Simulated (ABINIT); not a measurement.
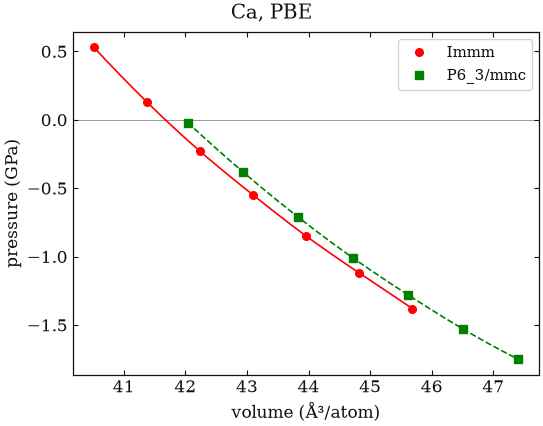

How it was computed, with ABINIT 10.8.3: plane-wave DFT, no spin polarisation; energies at scaled volumes of the given cell, shape and fractions fixed, counted from the fit's minimum, third-order Birch-Murnaghan fit. Level: PBE.

occupations Fermi–Dirac; smearing width 0.05 eV; potentials JTH PAW PBE v2.0; wave cutoff 517 eV.

**Figure.** Pressure against volume, with one curve for each structure, for Ca.

Settings that differ: Immm: k mesh 9×9×9; P6_3/mmc: k mesh 8×8×4.

The fitted equilibrium volumes, smallest first, are Immm 42.117, P6_3/mmc 42.433 Å³/atom. The fitted bulk moduli, smallest first, are Immm 17.2, P6_3/mmc 18.0 GPa. For Immm, the pressure falls from 0.53 GPa at volume 40.51 Å³/atom to −1.38 GPa at 45.69 Å³/atom, and changes sign near 41.69 Å³/atom. For P6_3/mmc, the pressure falls from −0.02 GPa at volume 42.04 Å³/atom to −1.75 GPa at 47.40 Å³/atom.

Keep in mind: pressures at fixed basis lie under the slope of the energies; the atomic fractions, and in a volume scan the shape, are frozen while scaling, which makes layered, chain and framework solids too stiff.

Time and hardware: of two timed runs behind this (PBE equation of state), the shorter took 2.4 min of wall time and the longer 2.5 min, on one thread of Arm Neoverse V1 or Arm Neoverse V2. Launch command: `abinit run.abi > log 2>&1`. The hosts were shared with other jobs, which can slow a run.
